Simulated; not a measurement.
```cif
data_structure
_symmetry_space_group_name_H-M 'P 1'
_symmetry_Int_Tables_number 1
_cell_length_a 5.5054
_cell_length_b 5.5054
_cell_length_c 5.5054
_cell_angle_alpha 90.000
_cell_angle_beta 90.000
_cell_angle_gamma 90.000
_cell_volume 166.87
loop_
_atom_site_label
_atom_site_type_symbol
_atom_site_fract_x
_atom_site_fract_y
_atom_site_fract_z
_atom_site_occupancy
P1 P 0.00000 0.00000 0.00000 1
P2 P 0.50000 0.50000 0.00000 1
P3 P 0.50000 0.00000 0.50000 1
P4 P 0.00000 0.50000 0.50000 1
Ir1 Ir 0.25000 0.25000 0.25000 1
Ir2 Ir 0.75000 0.75000 0.25000 1
Ir3 Ir 0.75000 0.25000 0.75000 1
Ir4 Ir 0.25000 0.75000 0.75000 1
Ir5 Ir 0.75000 0.25000 0.25000 1
Ir6 Ir 0.25000 0.75000 0.25000 1
Ir7 Ir 0.25000 0.25000 0.75000 1
Ir8 Ir 0.75000 0.75000 0.75000 1
```

Space group Fm-3m; computed without spin polarisation.

Method: DFT LDA, scalar-relativistic, plane waves, PAW.

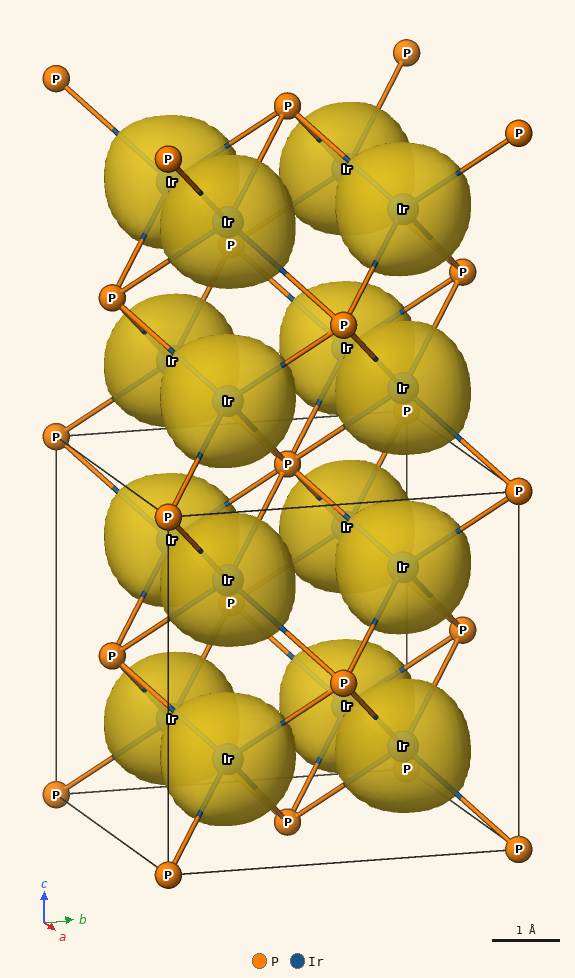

PIr₂. Isosurface of the valence electron density at 0.8 e/Å³ (yellow), seen slightly off an axis. Sticks mark near contacts.

Core electrons are frozen (PAW), and the valence fields are smoothed inside the atomic spheres.

Question: Which contacts does the surface bridge?

Answer: At this value the density breaks into separate islands; it holds about 65 % of the electrons treated as valence (semicore included). It bridges none of the near contacts. It is pinched off along the shortest P–Ir (2.38 Å) contacts. On the grid the lowest density along these lines, outside the cores, is 0.65 e/Å³ (P–Ir, 2.38 Å).

A run of the LDA cell relaxation behind this (3 atoms in its input) took 36 s of wall time on one thread of Intel Xeon Platinum 8259CL (Skylake/Cascade Lake). Launch command: `dft run input.yaml --threads 1 --pin off --max-ram 2560MiB --backend cpu --events-out ev --progress --plain --runs-dir out`. The host was shared with other jobs. The program was a development build.
